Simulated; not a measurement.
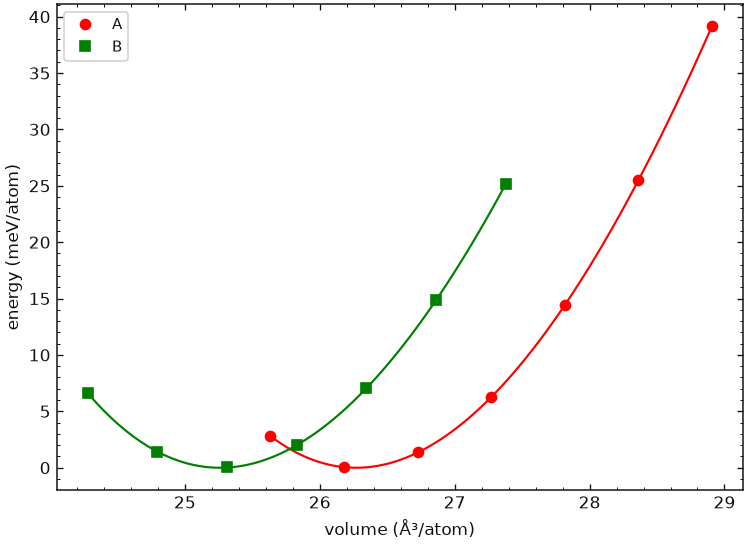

The figure compares two calculations of the energy against volume, each curve from its own zero. The first is for CaSe, space group Fm-3m (No. 225).

The cell holds 2 atoms.

Method: all-electron LAPW DFT, no spin polarisation; energies at scaled volumes of the given cell, shape and fractions fixed, counted from the fit's minimum, third-order Birch-Murnaghan fit. Level: PBEsol.

- k mesh: 8×8×8
- occupations: Fermi–Dirac
- smearing width: 0.05 eV
- potentials: all electron LAPW, scalar relativistic
- program settings: basis error eV/atom 0.0005

In the second, Ca is replaced by Sn on all its sites, which gives SnSe in the same structure.

> Which of A and B is the second calculation, and what did the change do?

A. The equilibrium volume rises from 25.26 to 26.27 Å³/atom (+4.0 %) and the bulk modulus rises from 52.1 to 56.2 GPa (+7.9 %).

V0 and the bulk modulus come from third-order Birch–Murnaghan fits.

Of two timed runs behind this (PBEsol equation of state; inputs of 2 atoms), the shorter took 35 s of wall time and the longer 59 s, on one thread of Arm Neoverse V2 or Intel Xeon Platinum 8375C (Ice Lake). The hosts were shared, so the times are rough. The program was a development build.
